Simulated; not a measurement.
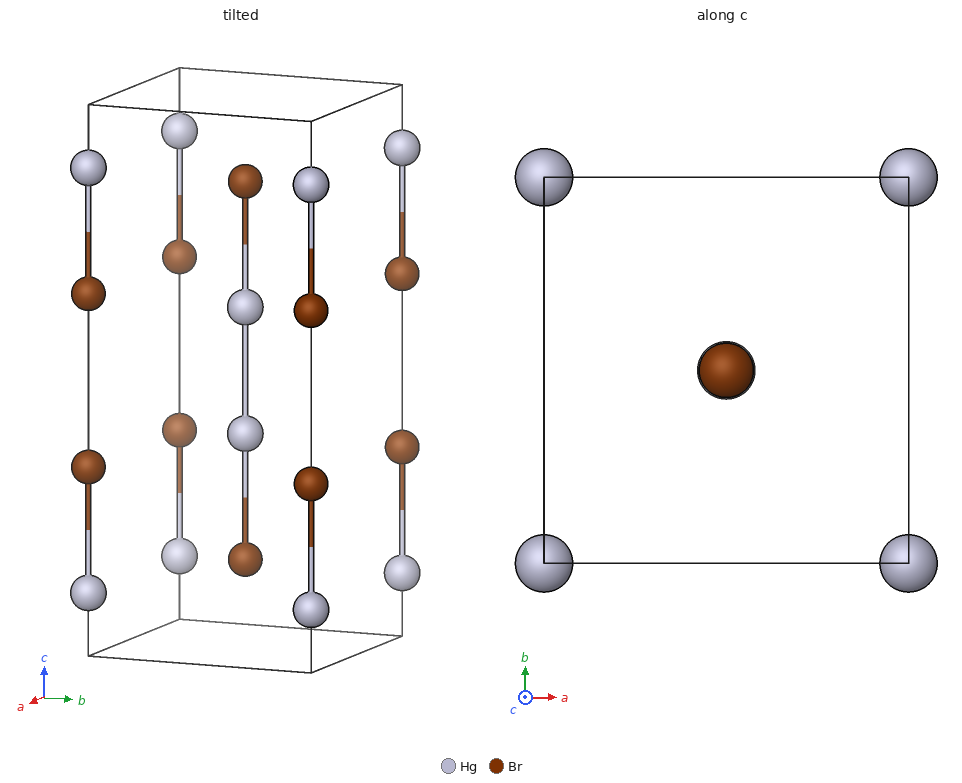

Structure drawing (ball-and-stick), viewed slightly off an axis and along the c axis. Lines trace the edges of the conventional unit cell.

HgBr, space group Immm (No. 71), a = 4.606 Å, b = 4.878 Å, c = 11.261 Å, α = 90.00°, β = 90.00°, γ = 90.00°. It goes back to a structure based on an entry of the Crystallography Open Database. The cell was then strained or its atoms displaced on purpose. The program was used for an electronic-structure calculation on it.

This one geometry was computed with an electronic-structure code (DFT, plane waves, PAW) at three levels of theory: PBE, r2SCAN and HSE06.

Q: How does the band gap change with the level of theory?

A: PBE: a gap of 2.08 eV, indirect; r2SCAN: a gap of 2.43 eV, indirect; HSE06: a gap of 3.01 eV, indirect.

Q: Collect the results in a table.

A:
| level | cutoff (eV) | k-mesh of the run's cell | gap (eV) | pressure (GPa) |
| --- | --- | --- | --- | --- |
| PBE | 420 | 8×8×8 | 2.08 | 1.4 |
| r2SCAN | 500 | 8×8×8 | 2.43 | 0.0 |
| HSE06 | 420 | 6×6×6 | 3.01 | 0.5 |

Gaps are taken on the k-mesh, the band path or extra points of each run.

Wall time of the runs with 4 atoms in the input: PBE single point, 6.1 s; r2SCAN single point, 13 s; HSE06 single point, 4.3 min. They ran on 4 threads of Arm Neoverse V2. The times give a sense of scale, and aren't a controlled comparison. The hosts were shared, and the program was a development build.
